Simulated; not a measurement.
**BC$_{28}$: nudged elastic band (part 3 of 3)**

Continued. System: BC$_{28}$ (defect cell, 29 atoms in the cell). Method: DFT PBE, scalar-relativistic, plane waves, PAW, no spin polarisation; cutoff 420 eV, 4×4×3 k-mesh, Gaussian smearing of 0.1 eV. The structure derives from a Materials Project entry. It belongs to a series of runs on one base structure; here: climbing-image band for the jump of B by 1.75 A.

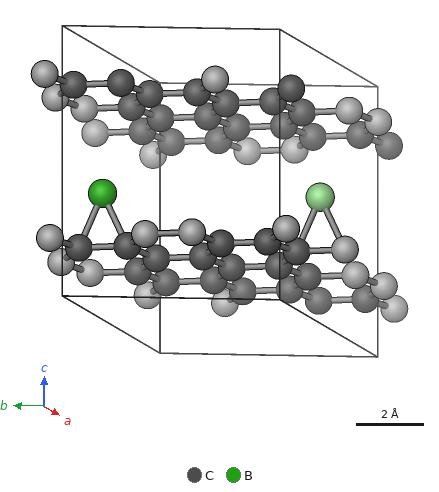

**Figure 1.** The starting structure (ball-and-stick view of the cell of the calculation, seen at an oblique angle; neighbours outside the cell are drawn fainter).

Input file
```yaml
crystal:
  lattice:
    - [6.1663319712, 2.1360800542, 0.0]
    - [-1.2332663942, -6.4082401623, 0.0]
    - [0.0, 0.0, -8.4654495156]
  atoms:
    - { symbol: C, position: [0.1322974413, 0.6574310586, 0.77989921] }
    - { symbol: C, position: [0.5608054116, 0.8002828503, 0.7788882403] }
    - { symbol: C, position: [0.2751331897, 0.3716144729, 0.7789834972] }
    - { symbol: C, position: [-0.0105356591, -0.056888812, 0.7797410299] }
    - { symbol: C, position: [0.703782576, 0.5145890677, 0.7788580388] }
    - { symbol: C, position: [0.4179437799, 0.0859530029, 0.7797769193] }
    - { symbol: C, position: [0.8465693187, 0.2288350701, 0.778589001] }
    - { symbol: C, position: [0.1553395481, 0.7711015516, 0.221410999] }
    - { symbol: C, position: [0.5858446373, 0.9163246457, 0.2160136637] }
    - { symbol: C, position: [0.2994647184, 0.488573642, 0.216505484] }
    - { symbol: C, position: [0.0114445239, 0.0618749399, 0.215958223] }
    - { symbol: C, position: [0.7267909686, 0.6305783815, 0.2167768655] }
    - { symbol: C, position: [0.4442577916, 0.2045299201, 0.2166922695] }
    - { symbol: C, position: [0.8688036433, 0.3448361644, 0.2167736362] }
    - { symbol: C, position: [0.0846745885, 0.4193746388, 0.7789920814] }
    - { symbol: C, position: [0.5132281235, 0.5621477762, 0.7785927873] }
    - { symbol: C, position: [0.227512202, 0.1335579377, 0.7798810473] }
    - { symbol: C, position: [0.9418609879, 0.7050334923, 0.7797263812] }
    - { symbol: C, position: [0.6560153479, 0.2763920378, 0.7788882223] }
    - { symbol: C, position: [0.3703391699, 0.8478782401, 0.7798010743] }
    - { symbol: C, position: [0.7989961772, -0.009290839, 0.7788519407] }
    - { symbol: C, position: [0.347827731, 0.7241947958, 0.2161514493] }
    - { symbol: C, position: [0.7735077454, 0.8697544878, 0.2160419133] }
    - { symbol: C, position: [0.4906794383, 0.4413552714, 0.2167100705] }
    - { symbol: C, position: [0.2040144843, 1.0149556441, 0.2213264694] }
    - { symbol: C, position: [0.915265043, 0.5816360222, 0.2169408441] }
    - { symbol: C, position: [0.6325762686, 0.1554835217, 0.2166715062] }
    - { symbol: C, position: [0.0598910737, 0.2975672536, 0.2165054177] }
    - { symbol: B, position: [1.1810124022, 0.8962694545, 0.4190374036] }
basis:
  ecutwfc: 420
  xc_grid: 2
kpoints:
  mp_grid: { grid: [4, 4, 3], shift: [0.0, 0.0, 0.0] }
hamiltonian:
  xc: pbe
scf:
  occupations: { method: gaussian, width: 0.1 }
output:
  forces: true
neb:
  images: 3
  f_tol: 0.05
  max_iterations: 70
  order_check: false
  final_atoms:
    - { symbol: C, position: [0.0985237107, 0.7267681195, 0.778589001] }
    - { symbol: C, position: [0.5251767907, 0.8708932898, 0.783494516] }
    - { symbol: C, position: [0.2382531932, 0.4402322147, 0.7832263638] }
    - { symbol: C, position: [-0.0459864143, 0.015686363, 0.7833077305] }
    - { symbol: C, position: [0.6638552983, 0.5828730954, 0.784041777] }
    - { symbol: C, position: [0.3838057059, 0.1572732087, 0.7839863363] }
    - { symbol: C, position: [0.8104983014, 0.2982195401, 0.7832231345] }
    - { symbol: C, position: [0.189152097, 0.7037260127, 0.22010079] }
    - { symbol: C, position: [0.6178044311, 0.8465617611, 0.2210165028] }
    - { symbol: C, position: [0.3320199629, 0.4179978901, 0.221410999] }
    - { symbol: C, position: [0.0462764913, -0.0106276487, 0.2202230807] }
    - { symbol: C, position: [0.7606388672, 0.5608929123, 0.2202589701] }
    - { symbol: C, position: [0.4748082756, 0.1322339831, 0.2211117597] }
    - { symbol: C, position: [0.9034792226, 0.2752111474, 0.2211419612] }
    - { symbol: C, position: [0.0479147351, 0.4866936145, 0.7830591559] }
    - { symbol: C, position: [0.4766095344, 0.6313196452, 0.7834945823] }
    - { symbol: C, position: [0.1913784612, 0.20400484, 0.7833284938] }
    - { symbol: C, position: [0.9033445545, 0.7754430557, 0.7786735306] }
    - { symbol: C, position: [0.6180389719, 0.3449363168, 0.7839580867] }
    - { symbol: C, position: [0.3379186494, 0.9192563024, 0.7838485507] }
    - { symbol: C, position: [0.7636098812, 0.0621080097, 0.7832899295] }
    - { symbol: C, position: [0.3795856639, 0.6561031599, 0.2210079186] }
    - { symbol: C, position: [0.8082399786, 0.7989407734, 0.2201189527] }
    - { symbol: C, position: [0.5225727305, 0.3704247486, 0.2211480593] }
    - { symbol: C, position: [0.236746644, 0.9417677413, 0.2201989257] }
    - { symbol: C, position: [0.9511132099, 0.5132895593, 0.2202736188] }
    - { symbol: C, position: [0.6653660616, 0.0846566949, 0.2214072127] }
    - { symbol: C, position: [0.0939090245, 0.2274439194, 0.2211117777] }
    - { symbol: B, position: [0.999028662, 0.7524409737, 0.5809625964] }
```

Launch command:
```bash
dft run input.yaml --threads 4 --pin off --max-ram 8192MiB --backend cpu --events-out ev --progress --plain --runs-dir out
```

Results in brief

- outcome: converged
- highest image above the start: 0.462 eV
- highest image above the end: 0.462 eV
- electrons treated: 115
- hardware: 4 threads of AMD EPYC (Zen 4), 16 GiB of memory available, shared host
- wall time: 6.1 min (CPU time 19 min)
- peak memory: 2.6 GiB

Remarks

The order of the saddle point was not checked.
